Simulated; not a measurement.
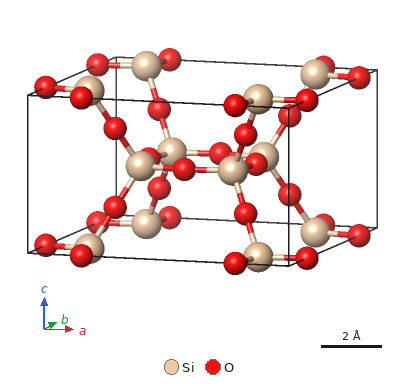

Structure drawing (ball-and-stick), viewed slightly off an axis. The frame is the conventional unit cell; atoms at its boundary are shown with their periodic copies.

Connected in the drawing: O–Si up to 2.05 Å (cut-off distances).

The composition is SiO2.

Question: Describe the coordination of O.

Answer: Two Si at about 1.6 Å.

Question: To which atoms is each Si bonded?

Answer: Each Si has four O in a tetrahedral arrangement at about 1.6 Å.

Question: What extended units do the bonds make?

Answer: The bonds build a three-dimensional framework.

It goes back to a structure listed in the Materials Project. It was relaxed at fixed volume with DFT PBE, scalar-relativistic, plane waves, PAW.

At this level of theory the run's own cell isn't at rest (stretched, at -7 GPa), so its distances can differ from those at equilibrium, the more so the softer the solid.

Run time: the PBE fixed-volume relaxation behind this (12 atoms in its input) needed 30 s of wall time on 2 threads of Intel Xeon at 2.6 GHz (Ice Lake), with a peak memory of 0.68 GiB. The host was shared, so the time is rough. The program was a development build.
